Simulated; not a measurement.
Bi₂Te₂S

```
CELL_PARAMETERS angstrom
4.28571 0.00000 0.00000
-2.14286 3.71154 0.00000
0.00000 0.00000 31.07223
ATOMIC_POSITIONS crystal
Bi 0.33333 0.66667 0.27712
Bi 0.00000 0.00000 0.61045
Bi 0.66667 0.33333 0.94379
Bi 0.33333 0.66667 0.05621
Bi 0.00000 0.00000 0.38955
Bi 0.66667 0.33333 0.72288
Te 0.00000 0.00000 0.21947
Te 0.66667 0.33333 0.55281
Te 0.33333 0.66667 0.88614
Te 0.66667 0.33333 0.11386
Te 0.33333 0.66667 0.44719
Te 0.00000 0.00000 0.78053
S 0.00000 0.00000 0.00000
S 0.66667 0.33333 0.33333
S 0.33333 0.66667 0.66667
```

Space group R-3m; changed on purpose from its base cell (volume × 0.97, shape and atoms relaxed).

Computed with DFT PBE, scalar-relativistic, plane waves, PAW.

### Predict the valence pseudo-density and electron localisation function between the atoms.

Bi–S (3.03 Å): the density is about 0.21 e/Å³ at the midpoint; the ELF peaks at about 0.85 in the valence shell of S, 0.8 Å from its nucleus, and drops to about 0.25 between the two atoms.
Bi–Te (3.05 Å): ρ is about 0.3 e/Å³ halfway; the ELF peaks at about 0.65 in the valence shell of Te, 1.3 Å from its nucleus, and drops to about 0.35 between the two atoms.

### Does the calculation give a band gap?

It is gapped, with a Kohn–Sham gap of 0.46 eV at the computed k-points, an upper bound to the gap of this method.

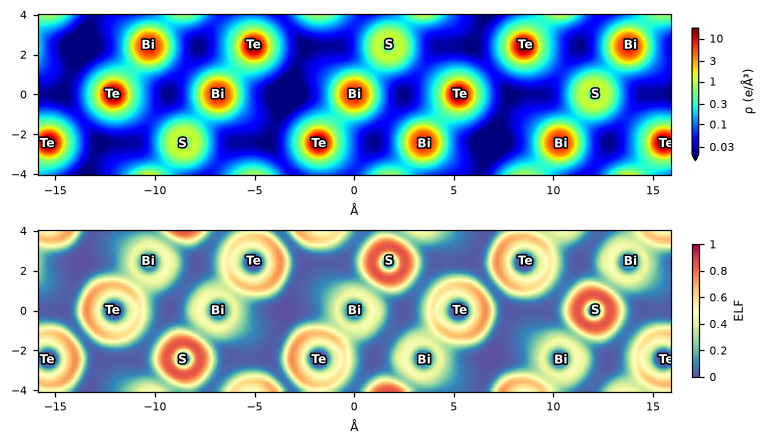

Computed valence pseudo-density and electron localisation function on the (110) plane of the conventional cell, in this order. 

The density is the valence pseudo-density of a PAW calculation; it isn't the true density close to the nuclei.

The PBE fixed-volume relaxation behind this (5 atoms in its input) needed 5.1 min (wall time) on one thread of Intel Xeon Platinum 8488C (Sapphire Rapids), with a peak memory of 1.1 GiB. Launch command: `dft run input.yaml --threads 1 --pin off --max-ram 2560MiB --backend cpu --events-out ev --progress --plain --runs-dir out`. The host was shared, so the time is rough. The program was a development build.
